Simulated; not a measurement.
# Calculations on Al

### A change

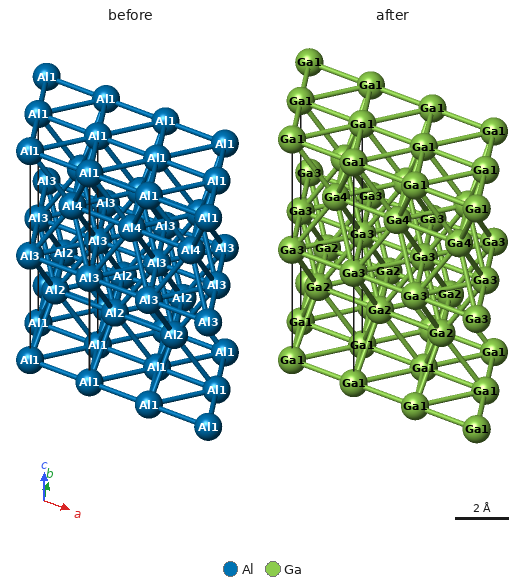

Left: crystalline Al (set up in P6_3/mmc). Right: the same structure after one change, at the same scale. The picture is a ball-and-stick view of the cell of the calculation, repeated 3 × 2 × 1 with one cell outlined, seen from a free direction.

Computed with DFT PBE+D3(BJ), scalar-relativistic, plane waves, PAW. Set-up: plane-wave cutoff 420 eV; k-point mesh 18 × 18 × 6; occupations gaussian; smearing width 0.1 eV; no spin polarisation.

**What distinguishes the right structure from the left one?**

Every aluminium atom is replaced by gallium, which gives Ga. Cell and atoms are relaxed again (to zero pressure within 0.1 GPa, forces under 0.01 eV/Å).

**And its effect?**

The volume per atom goes from 15.85 to 17.98 Å³. It is metallic before and after. Cell: a = b 2.815 → 2.917 Å (+3.6 %), c 9.242 → 9.764 Å (+5.6 %). Volume +13.4 %. The space group stays P6_3/mmc (No. 194).

### A change

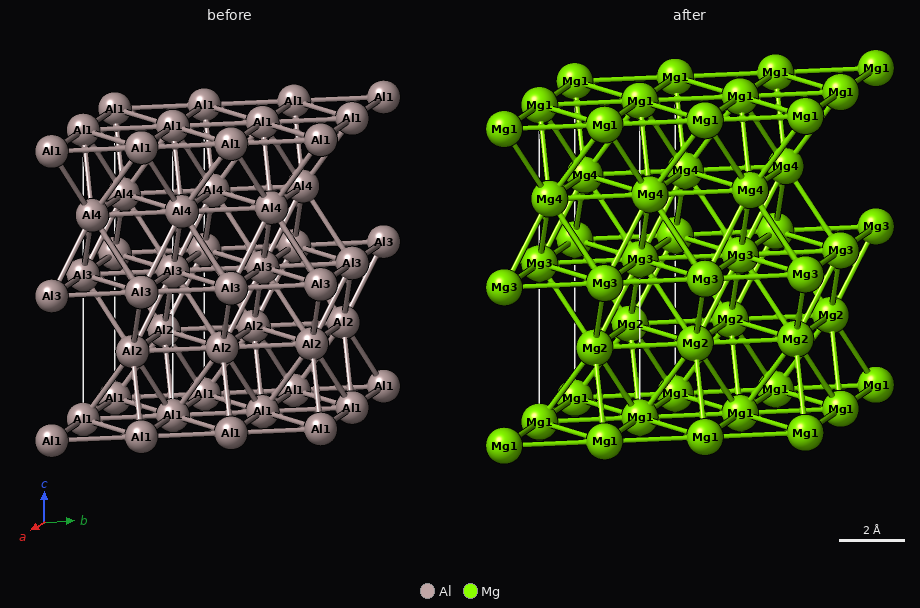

Left: a crystal of Al (set up in P6_3/mmc). Right: the same structure after one change, at the same scale. The picture is a ball-and-stick view of the cell of the calculation, repeated 2 × 3 × 1 with one cell outlined, seen slightly off an axis.

Computed with DFT PBE+D3(BJ), scalar-relativistic, plane waves, PAW. (plane-wave cutoff 420 eV; occupations gaussian; smearing width 0.1 eV; no spin polarisation) The k-mesh is chosen for each cell (18×18×6, 18×18×4).

> What was changed?

Every aluminium atom is replaced by magnesium, which gives Mg. Cell and atoms are relaxed again (to zero pressure within 0.1 GPa, forces under 0.01 eV/Å).

> What does the change do?

The volume per atom goes from 15.85 to 21.77 Å³. It is metallic before and after. Cell: a = b 2.815 → 3.152 Å (+12.0 %), c 9.242 → 10.122 Å (+9.5 %). Volume +37.3 %. The space group stays P6_3/mmc (No. 194).

### Vibrations

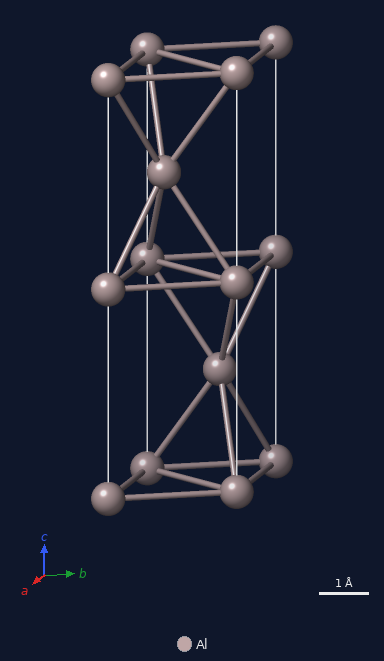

Lattice vibrations of a crystal of Al relaxed at 15 GPa, space group P6₃/mmc (No. 194), at the zone centre. A ball-and-stick model of the cell of the calculation, seen slightly off an axis.

Method: DFT PBEsol, scalar-relativistic, plane waves, PAW. Settings: plane-wave cutoff 420 eV; k-point mesh 18 × 18 × 6; occupations fermi dirac; smearing width 0.15 eV; target pressure 15 GPa; no spin polarisation.

The frequencies depend somewhat on the k-mesh and the smearing.

Question: Which optical modes does it have, at what frequencies, and is it stable there?

Answer: The calculation's cell holds 4 atoms, so there are 9 optical modes, in 6 levels. The optical modes span E₂u + E₂g + E₁u + B₁g + B₂u + A₂u. No level is unstable.

```csv
level,symmetry,frequency (cm⁻¹),activity
1,E₂u,117,silent
2,E₂g,143,Raman-active
3,E₁u,189,infrared-active
4,B₁g,290,silent
5,B₂u,292,silent
6,A₂u,411,infrared-active
```

The crystal is a metal, so free carriers screen the infrared response.

The modes drawn as arrows (one member of each degenerate set):

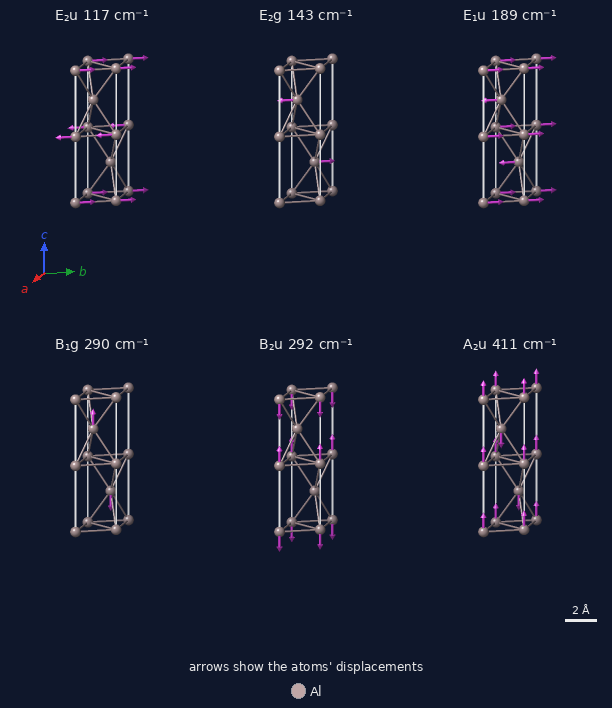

### Vibrations

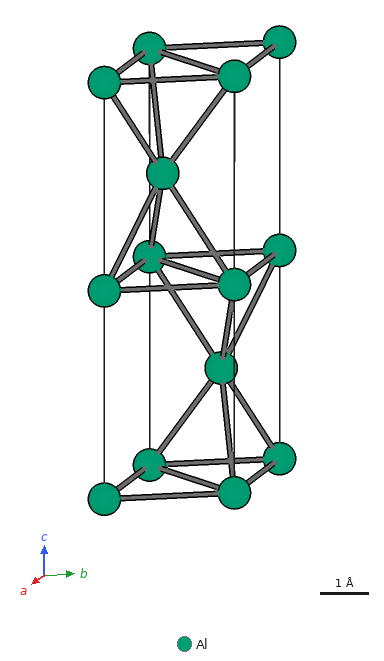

Lattice vibrations of crystalline Al relaxed at 8 GPa, space group P6₃/mmc (No. 194), at the zone centre. Style: ball-and-stick. Shown: the cell of the calculation, slightly off an axis.

Computed with DFT PBEsol, scalar-relativistic, plane waves, PAW. (plane-wave cutoff 420 eV; k-point mesh 18 × 18 × 6; occupations fermi dirac; smearing width 0.15 eV; target pressure 8 GPa; no spin polarisation)

The frequencies depend somewhat on the k-mesh and the smearing.

> List the optical modes.

The calculation's cell holds 4 atoms, so there are 9 optical modes, in 6 levels. The optical modes span E₂u + E₂g + E₁u + B₁g + B₂u + A₂u. No level is unstable.

```json
{"level": "1", "symmetry": "E₂u", "frequency (cm⁻¹)": "104", "activity": "silent"}
{"level": "2", "symmetry": "E₂g", "frequency (cm⁻¹)": "131", "activity": "Raman-active"}
{"level": "3", "symmetry": "E₁u", "frequency (cm⁻¹)": "172", "activity": "infrared-active"}
{"level": "4", "symmetry": "B₁g", "frequency (cm⁻¹)": "262", "activity": "silent"}
{"level": "5", "symmetry": "B₂u", "frequency (cm⁻¹)": "265", "activity": "silent"}
{"level": "6", "symmetry": "A₂u", "frequency (cm⁻¹)": "373", "activity": "infrared-active"}
```

The crystal is a metal, so free carriers screen the infrared response.

The modes drawn as arrows (one member of each degenerate set):

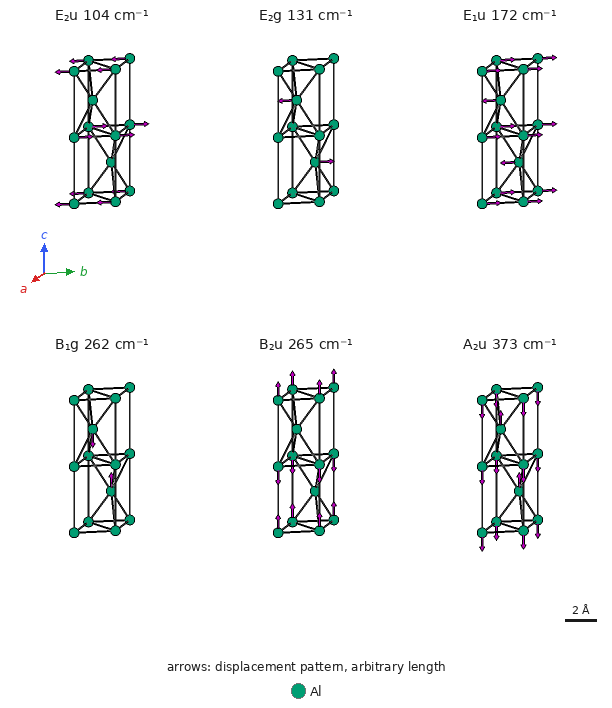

### One mode

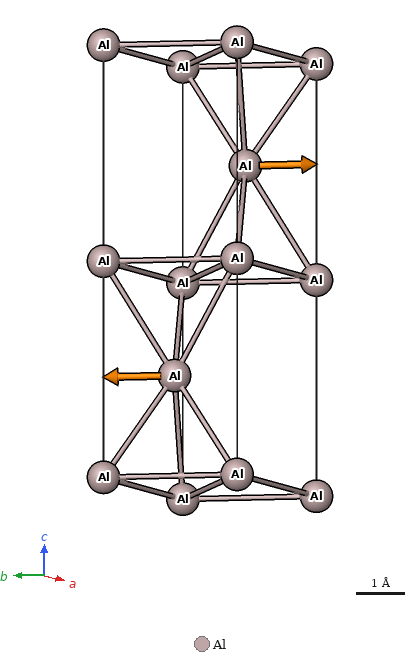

One vibrational mode of a crystal of Al relaxed at 3 GPa at the zone centre. Displacements are drawn as orange arrows; their common scale and sign are arbitrary. Style: ball-and-stick. Shown: the cell of the calculation, from a free direction.

Computed with an electronic-structure code, DFT PBEsol, scalar-relativistic, plane waves, PAW.

Input file:
```yaml
crystal:
  lattice:
    - [2.805827469, 0.0, 0.0]
    - [-1.4029137345, 2.4299178668, 0.0]
    - [0.0, 0.0, 9.2162851869]
  atoms:
    - { symbol: Al, position: [0.0, 0.0, 0.0] }
    - { symbol: Al, position: [0.3333333333, 0.6666666667, 0.25] }
    - { symbol: Al, position: [0.0, 0.0, 0.5] }
    - { symbol: Al, position: [0.6666666667, 0.3333333333, 0.75] }
basis:
  ecutwfc: 420
kpoints:
  mp_grid: { grid: [18, 18, 6] }
hamiltonian:
  xc: pbesol
scf:
  occupations: { method: fermi_dirac, width: 0.15 }
output:
  eigenvalues: true
phonons:
  method: dfpt
  eigenvectors: true
```

Command:
```bash
dft run input.yaml --threads 1 --pin off --max-ram 3072MiB --backend cpu --events-out ev --progress --plain --runs-dir out
```

The frequencies depend somewhat on the k-mesh and the smearing.

### Describe the mode and give its frequency.

This is the E₂g mode (doubly degenerate; one member of the set is drawn) at 120 cm⁻¹, optical level 2 of 6, counted from below, Raman-active by symmetry. The Al (2a) atoms stay at rest; all motion is along b; atoms of one kind move against one another, with no net shift of their sublattice.

Wall time of the runs, where recorded: PBE+D3(BJ) cell relaxation (3 runs, 4 atoms), 11 to 39 s each; PBEsol phonon run (3 runs), 63 to 73 s each. They ran on one thread of various AMD EPYC, Arm Neoverse and Intel Xeon processors. This isn't a like-for-like benchmark. The hosts were shared, and the program was a development build.
